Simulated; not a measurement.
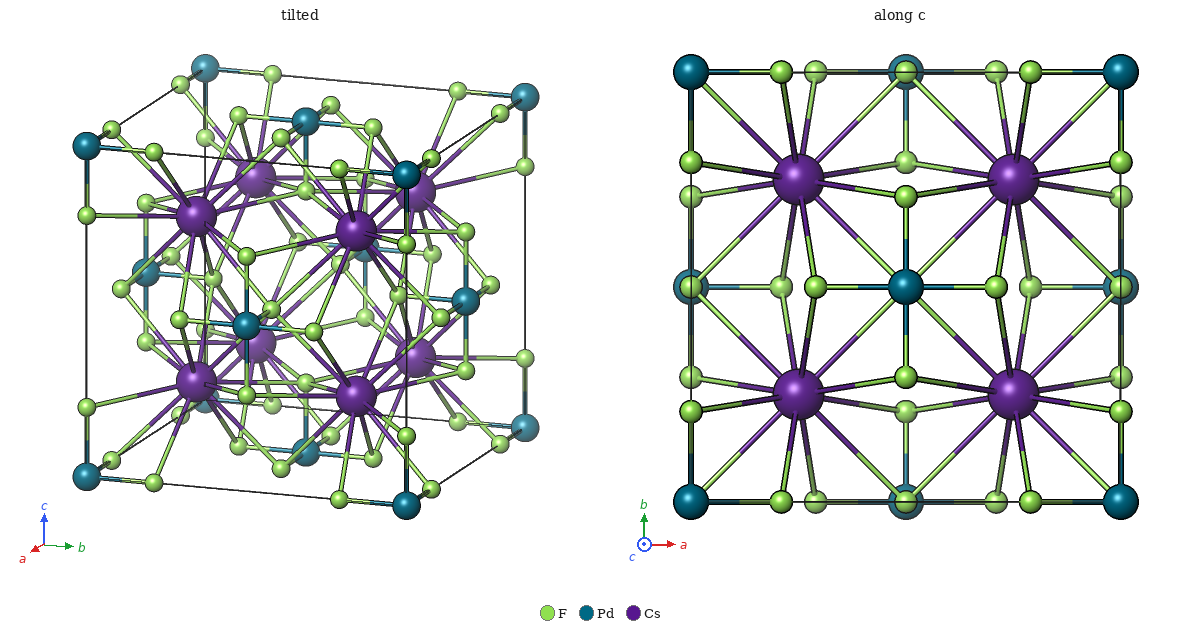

A ball-and-stick picture of a crystal structure, seen slightly off an axis and along the c axis. The parallelepiped is the conventional unit cell. Cell: a = 9.09 Å, b = 9.09 Å, c = 9.09 Å, α = 90.00°, β = 90.00°, γ = 90.00°.

About the cell: it is a structure as deposited in the Crystallography Open Database, scaled to 102.9 % of the listed volume, and it is unrelaxed. An electronic-structure calculation with the program was run on it.

### Caption:

The material is Cs2PdF6. Space group Fm-3m (No. 225), lattice face-centred cubic. With Z = 4, the cell contains 8 Cs, 4 Pd, 24 F. Each F is bonded to four Cs and one Pd in a distorted square pyramidal arrangement (about 3.2 Å to Cs, 1.9 Å to Pd). The Pd atoms are each bonded to six F in an octahedral arrangement at about 1.9 Å. The coordination shell of Cs holds twelve F at about 3.2 Å. With all bonds counted the structure is a three-dimensional framework. Leaving out the bonds to Cs, what remains is separate PdF6 groups.

Computational set-up: unnamed code, DFT, PAW plane waves, r2SCAN, a kinetic-energy cutoff of 500 eV, k-points about 0.24 Å⁻¹ apart, cold smearing of 0.011 eV, no spin polarisation.

### Is the electronic structure metallic or gapped?

A semiconductor at this level, with a gap of 2.95 eV on the k-mesh.

### What charge does Bader's analysis assign to each element?

Cs +0.94 e; Pd +1.87 e; F -0.63 e.

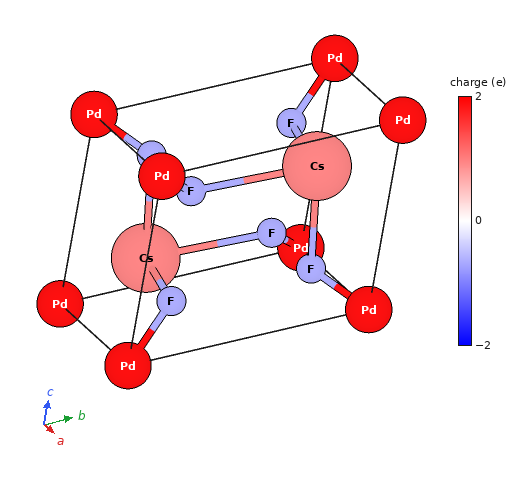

The atoms coloured by those charges. The run's cell of 9 atoms is drawn, so axes and origin can differ from the first picture.

### Is the structure relaxed at this level of theory?

No. The largest force is 0.27 eV/Å, on F. The pressure is 0.4 GPa, so the cell would expand.

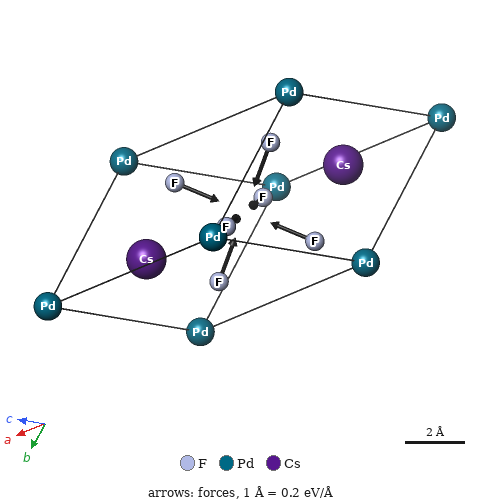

The forces as arrows. The run's cell of 9 atoms is drawn, so axes and origin can differ from the first picture.

Cost: the run behind this (9 atoms in its input) took 97 s of wall time on one thread of Arm Neoverse V1. Launch command: `dft run input.yaml --threads 1 --pin off --max-ram 2560MiB --backend cpu --events-out ev --progress --plain --runs-dir out`. The host was shared, so the time is rough. The program was a development build.
